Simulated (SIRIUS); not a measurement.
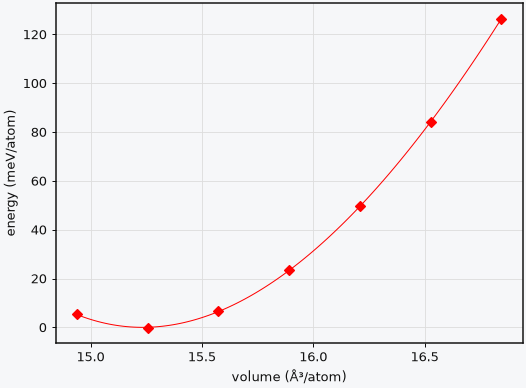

Plotted: energy against volume.

Calculation (SIRIUS 7.12.0): all-electron LAPW DFT, no spin polarisation; energies at scaled volumes of the given cell, shape and fractions fixed, counted from the fit's minimum, third-order Birch-Murnaghan fit. Level: AM05.

For which of these solids was it computed?
A. Mo, Im-3m (No. 229)
B. HfN, Fm-3m (No. 225)
C. Ge, Fd-3m (No. 227)

Answer. A, Mo: energy from 0 meV/atom to 127 meV/atom, V0 15.23 Å³/atom, B0 283 GPa. The others give: HfN, energy from 1.01 meV/atom to 44.89 meV/atom, V0 11.36 Å³/atom, B0 284 GPa; Ge, energy from 0.15 meV/atom to 26.39 meV/atom, V0 22.9 Å³/atom, B0 66.8 GPa.

Run times: 3 timed runs behind this (AM05 equation of state) took 2.6 to 11 min of wall time each, on one thread of Arm Neoverse V1 or Arm Neoverse V2. The hosts were shared with other jobs.
